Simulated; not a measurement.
**Single-point calculation, with input and output: SnS**

The run: single-point calculation of SnS (slab, 8 atoms in the cell). Method and program: DFT PBE, scalar-relativistic, plane waves, PAW, no spin polarisation.

The structure derives from an entry of the Crystallography Open Database. It belongs to a series of runs on one base structure; here: (0 1 0) slab cut from the bulk. Figures and captions count atoms from 1; the log counts them from 0 in places.

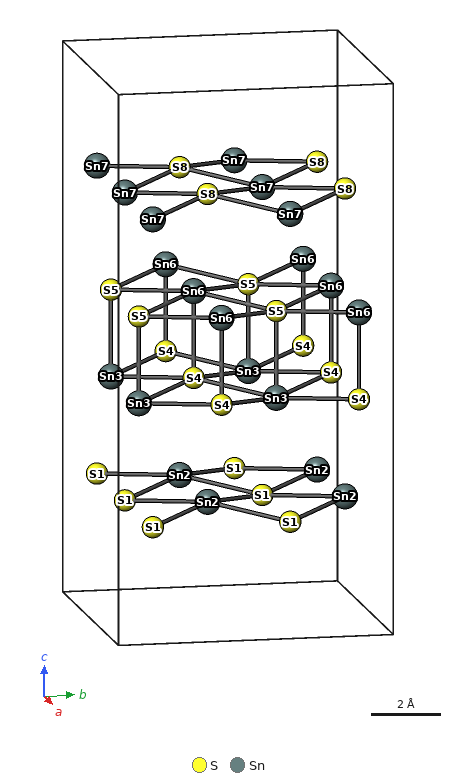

Fig. 1: The structure as given in the input (ball-and-stick view of the 2 × 2 repeat of the cell, with the vacuum cut short, seen slightly off an axis; atoms are numbered from 1 in the order of the input). An atom can appear more than once, as a periodic image.

## Results in brief

- outcome: converged
- electrons treated: 80
- free energy: −27706.9918 eV
- vacuum level above the Fermi level, top face: 4.57 eV
- vacuum level above the Fermi level, bottom face: 4.57 eV
- Fermi energy: 1.558 eV
- gap on the k-point mesh: 0.20 eV
- work function (upper face): 4.57 eV
- largest force (length of the vector): 0.138 eV/Å
- hardware: 1 thread of Arm Neoverse V2, 24 GiB of memory available, shared host
- wall time: 63 s
- peak memory: 0.69 GiB

## Input
```yaml
crystal:
  lattice:
    - [4.1181592748, 0.0, 0.0]
    - [0.0, 4.1190738613, 0.0]
    - [0.0, 0.0, 24.4961374956]
  atoms:
    - { symbol: S, position: [0.0, 0.25, 0.3061707178] }
    - { symbol: Sn, position: [0.5, 0.75, 0.317460415] }
    - { symbol: Sn, position: [0.5, 0.25, 0.4412842884] }
    - { symbol: S, position: [0.0, 0.75, 0.4525739857] }
    - { symbol: S, position: [0.5, 0.25, 0.5474260143] }
    - { symbol: Sn, position: [0.0, 0.75, 0.5587157116] }
    - { symbol: Sn, position: [0.0, 0.25, 0.682539585] }
    - { symbol: S, position: [0.5, 0.75, 0.6938292822] }
basis:
  ecutwfc: 420
kpoints:
  mp_grid: { grid: [9, 9, 1] }
hamiltonian:
  xc: pbe
scf:
  occupations: { method: gaussian, width: 0.05 }
output:
  forces: true
  stress: true
  eigenvalues: true
  write_density: true
  write_potential: true
  elf: true
  volumetric_format: npy
efield:
  axis: 3
  dipole_correction: true
  ramp_width: 0.04
```

Command:
```bash
dft run input.yaml --threads 1 --pin off --max-ram 2560MiB --backend cpu --events-out ev --progress --plain --runs-dir out
```

## Output
```
Engine: dft, aarch64-unknown-linux-gnu
Pseudopotentials: kind: paw
Pseudopotential: S, paw, valence charge 6, recommended cutoff 420 eV (normal), S.paw
Pseudopotential: Sn, paw, valence charge 14, recommended cutoff 420 eV (normal), Sn.paw
Functional definition: PBE
  parameter kappa = 0.804
  parameter beta = 0.06672455060314922
  exchange = pbe_x(kappa = kappa, mu = beta*pi^2/3)
  correlation = pbe_c(beta = beta)
Crystal: 8 atoms, lattice volume = 415.528 Å³
Basis set: ecut = 420 eV, 8145 PW (Γ), exchange–correlation on 60×60×360 points (8 copies of the dense FFT grid, shifted against one another)
Bands: 48, of which v1, the nominal top of the filled ones, is band 40 counted from 1 (39 counted from 0)
Symmetry: 4 space group operations
k-points: 25 of 81
Non-local potential: S, projectors of the file, l = 0: 2, l = 1: 2, l = 2: 2
Non-local potential: Sn, projectors of the file, l = 0: 2, l = 1: 2, l = 2: 2, l = 3: 2
PAW form: soft (Blöchl's): semilocal exchange-correlation on the pseudo side does not see the compensation charge
PAW one-centre angular grid: S, 110 points (default); XC on 64 Gauss nodes
PAW one-centre angular grid: Sn, 590 points (default); XC on 64 Gauss nodes
Initial density: superposition of atomic densities (neutral atoms: chi_scale 0, normalization atom), corrected by the library's trained network
Initial wavefunctions: pseudopotential atomic-orbital guess
Functional: x = pbe(κ = 0.804, μ = 0.2195149727645171), c = pbe(β = 0.06672455060314922)
SCF iter   1: F=—  HF=-27706.996742 eV  |F-HF|=—  |Δ(HF+E_count)|=         —  Δρ=1.76e-3  dr2=3.04e-2  ethr=1.77e-3  p=0.000 e·Å  D=8.52e-14 V/Å  ΔV_dip=-0.00 eV  dr2_dipole=1.23e-9  V_vac-E_F(+/−)=4.55/4.55 eV  ⟨swp⟩=8.1  Hψ=5163  notcnv=0  defer=2
efield: sawtooth ramp at fractional position 0.9800 (placed from the atoms, in the widest stretch of the axis that holds none; the zero of the levels goes with the place), width 0.0400; the density the first Hamiltonian is built on has a dipole p = 0.000 e·Å; the dipole correction subtracts the counter field D = 8.52e-14 V/Å, which shifts the + side's vacuum level by -0.00 eV against the − side's; the planar-averaged density in the ramp window peaks in size at 6.5e-6 e/Å³
preconditioner: auto → Resta (q_TF=auto, 2.073 Å⁻¹)  ε∞=2.1  [insulator: Δε(μ)=0.205 eV  Ē_g=15.801 eV  σ=0.050 eV  W_gap=1.00  n_scr=60 (ndim 8)  ℏωp=16.3 eV  f_vac=0.466  D(μ)=0.02/eV (n_scr^D=0)  ε∞_Penn≈2.1  vacuum switching on, ρ_ref=1.8e-2 e/Å³]
SCF iter   2: F=—  HF=-27706.991037 eV  |F-HF|=—  |Δ(HF+E_count)|=   5.70e-3  Δρ=7.24e-4  dr2=3.04e-3  ethr=3.80e-5  p=0.000 e·Å  D=8.62e-6 V/Å  ΔV_dip=-0.00 eV  dr2_dipole=5.32e-9  V_vac-E_F(+/−)=4.51/4.51 eV  ⟨swp⟩=2.1  Hψ=2525  notcnv=0  defer=58
SCF iter   3: F=—  HF=-27706.991228 eV  |F-HF|=—  |Δ(HF+E_count)|=   1.90e-4  Δρ=4.06e-4  dr2=1.32e-3  ethr=3.80e-6  p=-0.000 e·Å  D=-7.39e-6 V/Å  ΔV_dip=0.00 eV  dr2_dipole=1.67e-8  V_vac-E_F(+/−)=4.56/4.56 eV  ⟨swp⟩=2.2  Hψ=1582  notcnv=0  defer=58
SCF iter   4: F=—  HF=-27706.991646 eV  |F-HF|=—  |Δ(HF+E_count)|=   4.18e-4  Δρ=2.60e-4  dr2=1.36e-3  ethr=1.65e-6  p=0.000 e·Å  D=3.00e-5 V/Å  ΔV_dip=-0.00 eV  dr2_dipole=2.14e-7  V_vac-E_F(+/−)=4.56/4.56 eV  ⟨swp⟩=2.4  Hψ=1735  notcnv=0  defer=58
SCF iter   5: F=—  HF=-27706.991637 eV  |F-HF|=—  |Δ(HF+E_count)|=   9.04e-6  Δρ=6.30e-5  dr2=4.04e-5  ethr=1.65e-6  p=-0.000 e·Å  D=-3.32e-5 V/Å  ΔV_dip=0.00 eV  dr2_dipole=2.59e-7  V_vac-E_F(+/−)=4.57/4.57 eV  ⟨swp⟩=2.0  Hψ=1346  notcnv=0  defer=58
SCF iter   6: F=—  HF=-27706.991805 eV  |F-HF|=—  |Δ(HF+E_count)|=   1.68e-4  Δρ=2.25e-5  dr2=1.38e-5  ethr=5.06e-8  p=0.000 e·Å  D=1.80e-4 V/Å  ΔV_dip=-0.00 eV  dr2_dipole=7.79e-6  V_vac-E_F(+/−)=4.57/4.58 eV  ⟨swp⟩=2.5  Hψ=2013  notcnv=0  defer=61
SCF iter   7: F=—  HF=-27706.991806 eV  |F-HF|=—  |Δ(HF+E_count)|=   1.36e-6  Δρ=1.86e-5  dr2=1.98e-5  ethr=1.72e-8  p=-0.001 e·Å  D=-2.31e-4 V/Å  ΔV_dip=0.01 eV  dr2_dipole=1.25e-5  V_vac-E_F(+/−)=4.58/4.57 eV  ⟨swp⟩=2.0  Hψ=1399  notcnv=0  defer=61
SCF iter   8: F=—  HF=-27706.991805 eV  |F-HF|=—  |Δ(HF+E_count)|=   1.72e-6  Δρ=8.59e-6  dr2=2.72e-6  ethr=1.72e-8  p=-0.000 e·Å  D=-8.38e-5 V/Å  ΔV_dip=0.00 eV  dr2_dipole=1.66e-6  V_vac-E_F(+/−)=4.58/4.57 eV  ⟨swp⟩=1.7  Hψ=1191  notcnv=0  defer=61
SCF iter   9: F=—  HF=-27706.991805 eV  |F-HF|=—  |Δ(HF+E_count)|=   2.38e-9  Δρ=2.50e-6  dr2=1.27e-7  ethr=3.40e-9  p=-0.000 e·Å  D=-1.66e-5 V/Å  ΔV_dip=0.00 eV  dr2_dipole=6.52e-8  V_vac-E_F(+/−)=4.57/4.57 eV  ⟨swp⟩=1.9  Hψ=1242  notcnv=0  defer=61
SCF iter  10: F=-27706.991805 eV  HF=-27706.991805 eV  |F-HF|=4.80e-10  |Δ(HF+E_count)|=   1.81e-8  Δρ=4.61e-7  dr2=1.39e-9  ethr=1.25e-10  p=-0.000 e·Å  D=-1.00e-6 V/Å  ΔV_dip=0.00 eV  dr2_dipole=2.26e-10  V_vac-E_F(+/−)=4.57/4.57 eV  ⟨swp⟩=17.2  Hψ=9602  notcnv=0
SCF 1 converged in 10 iterations: F = -27706.991805 eV  dr2 = 1.39e-9
  greatest PAW one-centre occupation: 0.992 electrons in one spin orbital (limit 2), on the Sn atom at site 5 (counted from 0), in its partial waves of l = 2
```

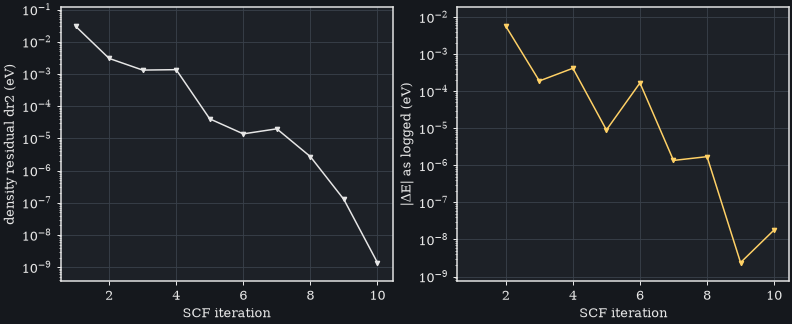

Fig. 2: Convergence of the self-consistent field: density residual dr2 and size of the energy change against the SCF iteration. The residual falls almost steadily, with no more than small rises.

```
SCF converged after 10 iterations
Free energy (F): -27706.991805 eV
Harris-Foulkes:  -27706.991805 eV  (|F-HF|=4.80e-10)
Internal energy: -27706.991774 eV  (E = F + TS)
E sigma→0 (E₀):  -27706.991789 eV
Entropy (-TS):   -0.000031 eV (-0.004 meV/atom)
Fermi energy:    1.558173 eV
Dipole field:    D = 0.000013 V/Å  (p = 0.000030 e·Å, saw-weighted, corrected)
Work function:   Φ+ = 4.5736 eV   Φ− = 4.5739 eV
Levels:          The Fermi level and band energies are counted from a zero that moves with the ramp; work functions are not
--- Per-component energies (eV) ---
  E_band       = -961.194836
  E_kinetic    = 1156.576156
  E_local      = -42212.690433  (includes V_loc(G=0)·N_el)
  E_nonlocal   = -17.649109
  E_hartree    = 21129.745402
  E_xc         = -1916.590569
  E_vxc        = -729.085423  (∫ρ·V_xc dr)
  E_paw        = -18932.232728  (= ΣΔE_a)
  E_vpaw       = -1417.834146  (= ΣTr[D̂ρ^β])
  E_aug_tail   = 0.000005  (compensation charges beyond the density's cutoff)
  E_efield     = 0.000000  (sawtooth field / dipole correction)
  E_vefield    = 0.000000  (∫n·V_field dr)
  E_ewald      = 13085.849502
  E_smearing   = -0.000031  (= −TS)
  E_closure    = -0.000000  (closes the sum)
  Σ components = -27706.991805   (vs F -27706.991805, Δ=0.00e0)
--- Forces (eV/Å), atoms counted from 1 ---
  atom   1  S      0.00000000     0.00000000    -0.07240594
  atom   2  Sn     0.00000000     0.00000000     0.13788137
  atom   3  Sn     0.00000000     0.00000000    -0.10903399
  atom   4  S      0.00000000     0.00000000    -0.09977143
  atom   5  S      0.00000000     0.00000000     0.09975095
  atom   6  Sn     0.00000000     0.00000000     0.10904846
  atom   7  Sn     0.00000000     0.00000000    -0.13787540
  atom   8  S      0.00000000     0.00000000     0.07240272
  max |Σ_I F_I| component: 3.26e-6 eV/Å
--- Stress (GPa, compression-positive) ---
       -2.135148       0.000000       0.000000
        0.000000      -2.096320       0.000000
        0.000000       0.000000      -0.000037
  P = ⅓ Tr σ = -1.4105 GPa (-14.105 kbar)
--- Band table (eV; the first three rows and the last of 25) ---
  k-point 0: bands = ["-20.3994", "-20.3994", "-20.3501", "-20.3500", "-20.3474", "-20.3474", "-20.2615", "-20.2614", "-20.2385", "-20.2384", "-20.1712", "-20.1655", "-20.1513", "-20.1447", "-20.1356", "-20.1068", "-20.1068", "-20.1060", "-20.0911", "-20.0902", "-12.4035", "-11.0680", "-10.8021", "-10.7171", "-5.5407", "-4.3852", "-3.7960", "-3.5330", "-2.6569", "-2.3077", "-2.2985", "-1.1654", "-1.1544", "-0.9798", "-0.9637", "-0.9610", "-0.8099", "-0.7960", "-0.3520", "0.5797", "2.5600", "3.4265", "4.3944", "5.1643", "5.2188", "5.3891", "5.5578", "5.7561"]
  k-point 1: bands = ["-20.3985", "-20.3985", "-20.3507", "-20.3506", "-20.3474", "-20.3473", "-20.2599", "-20.2598", "-20.2395", "-20.2395", "-20.1695", "-20.1641", "-20.1522", "-20.1462", "-20.1336", "-20.1068", "-20.1065", "-20.1053", "-20.0922", "-20.0905", "-12.3373", "-11.0422", "-10.7510", "-10.6837", "-5.7010", "-4.5393", "-4.1526", "-3.8869", "-2.8175", "-2.2151", "-2.1113", "-1.1107", "-1.0861", "-0.8779", "-0.7419", "-0.7214", "-0.6366", "-0.5095", "-0.2065", "0.5406", "2.5790", "3.2683", "4.1753", "4.4562", "5.1208", "5.2744", "5.6191", "5.6215"]
  k-point 2: bands = ["-20.3963", "-20.3963", "-20.3522", "-20.3522", "-20.3472", "-20.3472", "-20.2556", "-20.2555", "-20.2421", "-20.2420", "-20.1654", "-20.1608", "-20.1547", "-20.1499", "-20.1283", "-20.1066", "-20.1063", "-20.1033", "-20.0949", "-20.0915", "-12.1467", "-11.0026", "-10.6122", "-10.5833", "-6.0530", "-4.9944", "-4.8379", "-4.6499", "-2.7929", "-1.9475", "-1.7918", "-0.9664", "-0.8790", "-0.6370", "-0.5558", "-0.4778", "0.0565", "0.1188", "0.2600", "0.4972", "2.5034", "2.5771", "3.6791", "3.8367", "4.2511", "4.9490", "5.1291", "5.1422"]
  k-point 24: bands = ["-20.3861", "-20.3861", "-20.3543", "-20.3543", "-20.3517", "-20.3517", "-20.2621", "-20.2620", "-20.2342", "-20.2342", "-20.1782", "-20.1782", "-20.1402", "-20.1400", "-20.1143", "-20.1140", "-20.1022", "-20.1012", "-20.0931", "-20.0928", "-11.0493", "-10.9886", "-9.9320", "-9.9317", "-5.2185", "-5.1644", "-4.7509", "-4.7141", "-3.9537", "-3.7143", "-2.7933", "-2.6414", "-2.5683", "-2.4932", "-2.3486", "-2.0680", "-0.9003", "-0.7643", "0.1784", "0.2115", "2.2659", "2.3987", "4.2222", "4.2568", "5.6104", "5.8053", "6.2766", "6.3824"]
```

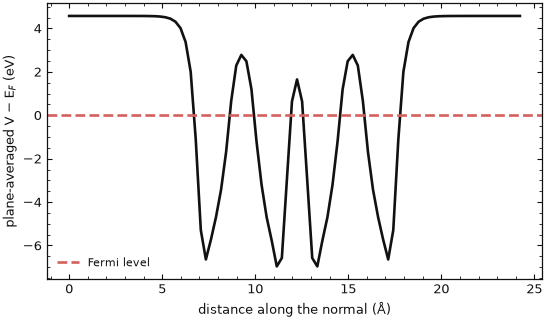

Fig. 3: Plane average of the electrostatic potential energy of an electron across the cell, from the Fermi level. The vacuum level lies 4.57 eV above the Fermi level.

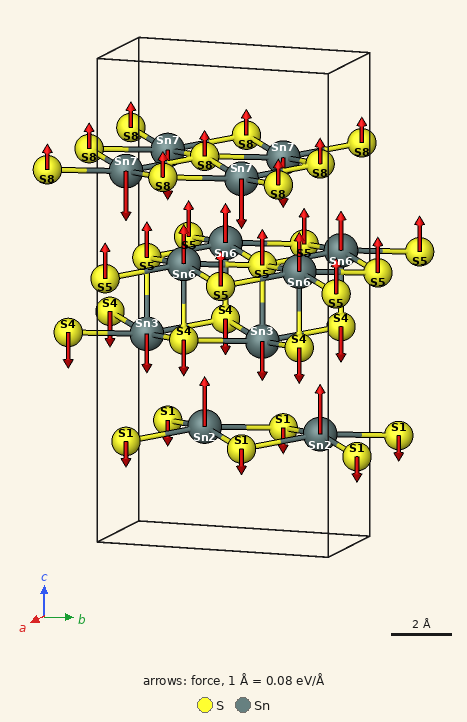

Fig. 4: Forces on the atoms as red arrows (ball-and-stick view of the 1 × 2 repeat of the cell, with the vacuum cut short, seen slightly off an axis; bonded neighbours outside the cell are drawn too; atoms are numbered from 1 in the order of the input). The largest act on Sn2, Sn7 (0.14 eV/Å); Sn3, Sn6 (0.11 eV/Å); S4, S5 (0.10 eV/Å); S1, S8 (0.07 eV/Å). The geometry is not a stationary point of this energy.

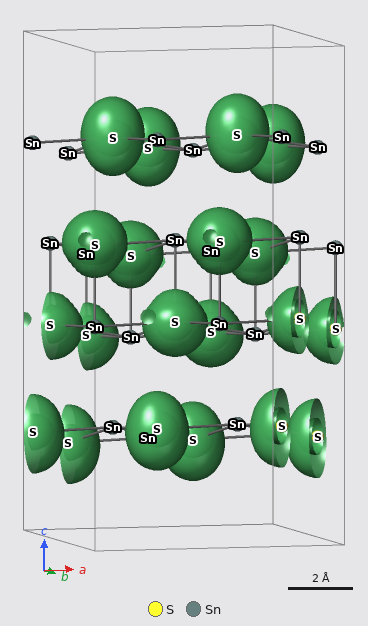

Fig. 5: Isosurface of the ELF at 0.8 (green), seen at an oblique angle. Only the valence region is drawn (cores and ρ < 0.01 e/Å³ removed). Sticks mark near contacts. Profiles from the grid: Sn–S (2.60 Å): the ELF is about 0.50 at the midpoint. Sn–S (2.93 Å): the ELF peaks at about 0.85 in the valence shell of S, 0.8 Å from its nucleus, and drops to about 0.25 between the two atoms. The plotted fields are those of the smooth pseudo-waves, so they aren't physical inside the PAW spheres.

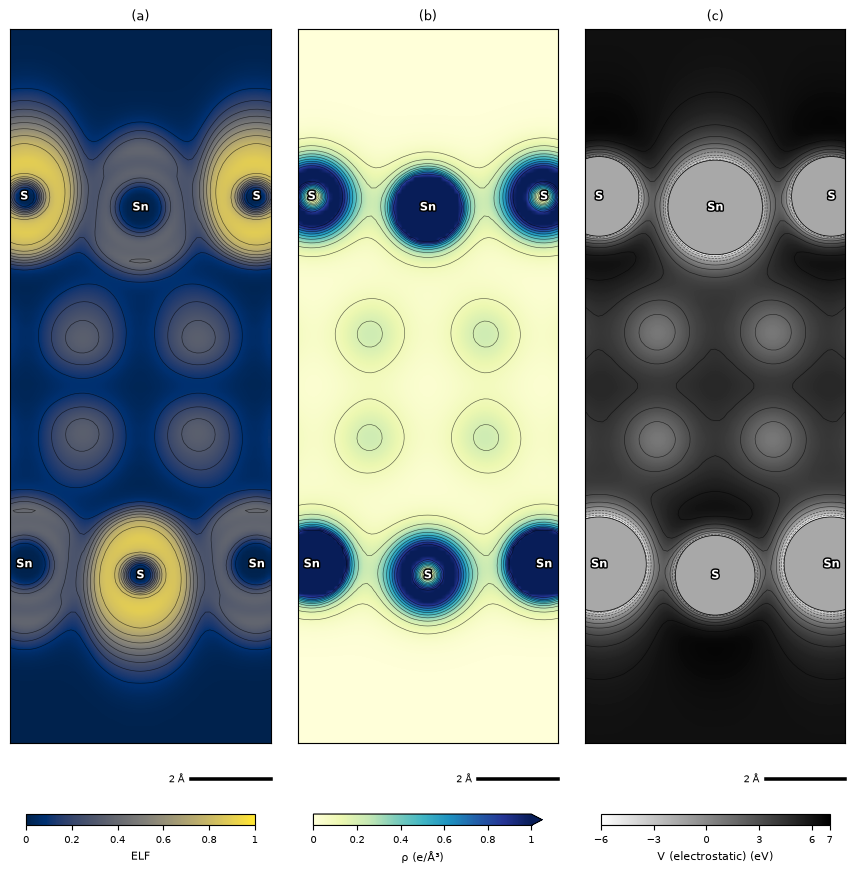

Fig. 6: (a) ELF; (b) valence pseudo-density; (c) electrostatic potential (local pseudopotential plus Hartree) felt by an electron on the (110) plane of the calculation cell, a cut from vacuum to vacuum. Grey discs, where drawn, cover atomic cores. Atoms in the plane: S and Sn. Sn–S (2.93 Å): the density is about 0.23 e/Å³ at the midpoint; the ELF peaks at about 0.85 in the valence shell of S, 0.8 Å from its nucleus, and drops to about 0.30 between the two atoms. The density dies away to nearly zero in the vacuum.
